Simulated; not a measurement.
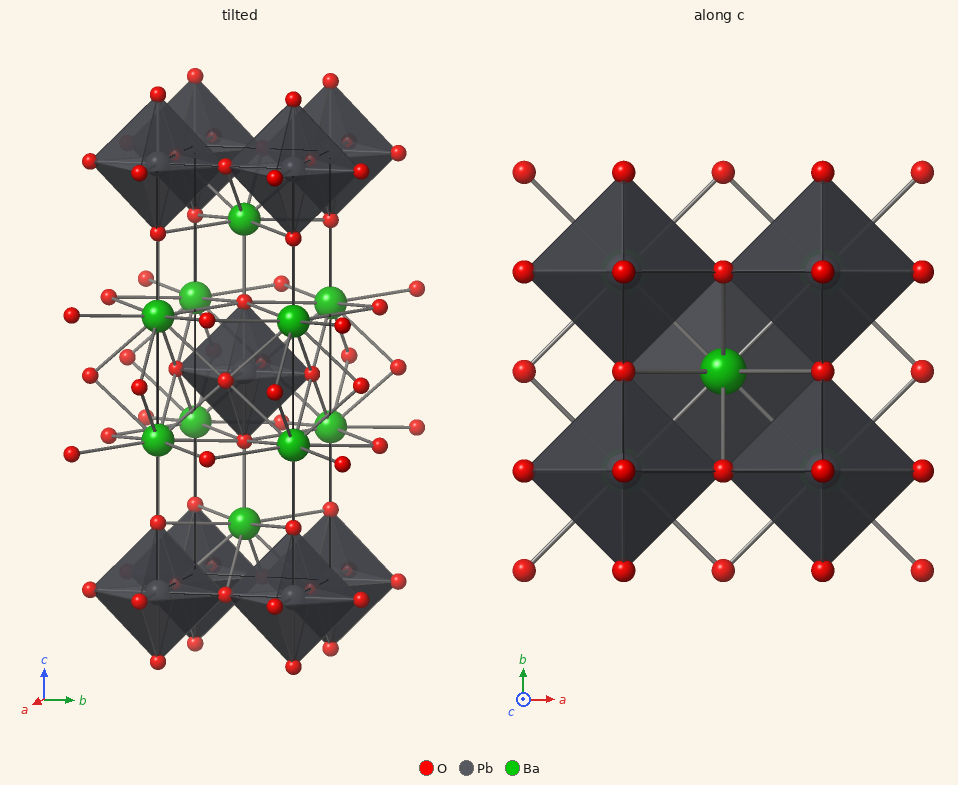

Drawn in the polyhedral manner and seen slightly off an axis and along the c axis. One conventional unit cell is framed, with atoms on its boundary repeated. A few atoms beyond the faces are included. Cell: a = 4.30 Å, b = 4.30 Å, c = 13.24 Å, α = 90.00°, β = 90.00°, γ = 90.00°.

The geometry is that of a structure as deposited in the Crystallography Open Database, scaled to 100.3 % of the listed volume, without relaxation. It went into a calculation with the program.

Q: Describe the arrangement of the atoms.

A: This is Ba$_{2}$PbO$_{4}$. It is body-centred tetragonal, space group I4/mmm (No. 139). It belongs to the family called K₂NiF₄ type. In the cell are 4 Ba, 2 Pb, 8 O, which makes 2 formula units. The polyhedra are PbO6 octahedra; they share corners. Around each Pb lie six O in an octahedral arrangement at about 2.1 Å. Ba is linked to nine O at about 2.6 to 3.0 Å. O takes two kinds of site: 4c with four Ba and two Pb in a distorted octahedral arrangement (about 2.9 Å to Ba, 2.2 Å to Pb); 4e with five Ba and one Pb in a distorted octahedral arrangement (about 2.6 to 3.0 Å to Ba, 2.1 Å to Pb).

Method used: unnamed code, DFT, PAW plane waves, PBE. It ran with a plane-wave cutoff of 420 eV, k-points about 0.26 Å⁻¹ apart, Fermi-Dirac smearing of 0.016 eV, no spin polarisation.

Q: Does it come out as a metal, or with a gap?

A: A semiconductor at this level, with a gap of 1.54 eV on the k-mesh.

Q: What are the atomic charges by Bader's partition?

A: Ba +1.52 e; Pb +1.99 e; O -1.26 e.

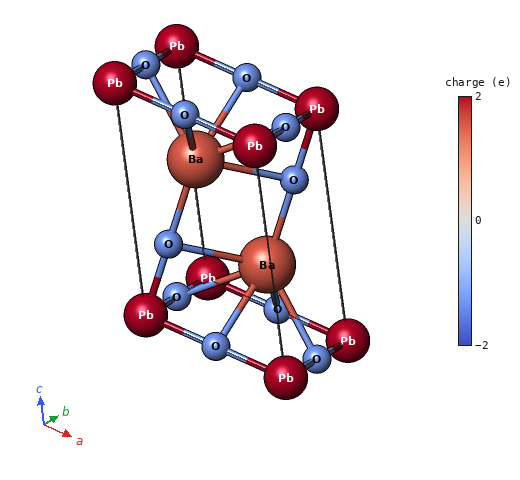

The atoms coloured by those charges. The run's cell of 7 atoms is drawn in a reduced setting, so axes and origin can differ from the first picture.

Q: Can this geometry be taken as optimised?

A: No. The largest force is 0.50 eV/Å, on O. The pressure is 4.5 GPa, so the cell would expand.

The run behind this (7 atoms in its input) took 77 s of wall time on one thread (processor not recorded). The program was a development build.
